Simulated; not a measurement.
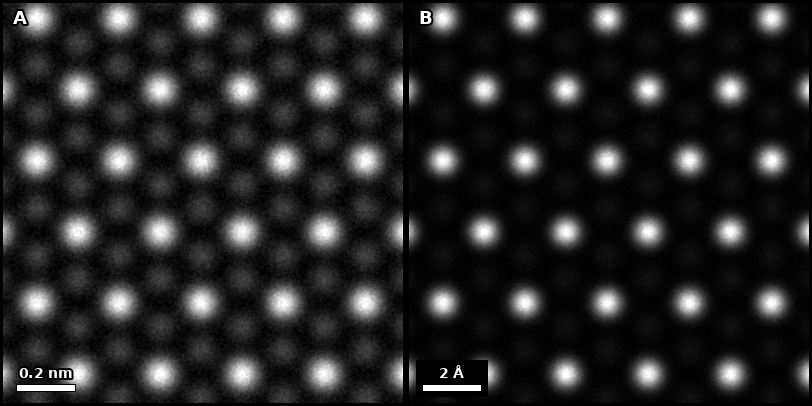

Two simulated images of the same area of MnB2 (P6/mmm, No. 191) along [001], with a probe of 0.76 Å. One is incoherent Z contrast (Z^1.7 per atom), the other the projected potential of neutral atoms blurred by the probe (iDPC-like, thin sample). Brightness is counted from the darkest point of the image. Shot noise was added. Structure: the geometry relaxed at a target pressure of 50 GPa with the program, DFT PBE, scalar-relativistic, plane waves, PAW.

Which panel is which, and how can one tell?

B is the Z-contrast image and A the potential image. The columns of 1 B per repeat reach about 6 % of the brightest peak (1 Mn) in B but about 22 % in A, mainly since the potential grows much more slowly with atomic number. The B columns show clearly in A alone.

The run behind this (3 atoms in its input) took 40 s on one thread (processor not recorded). Command: `dft run input.yaml --threads 1 --pin off --max-ram 1331MiB --backend cpu --events-out ev --progress --plain --runs-dir out`. The program was a development build.
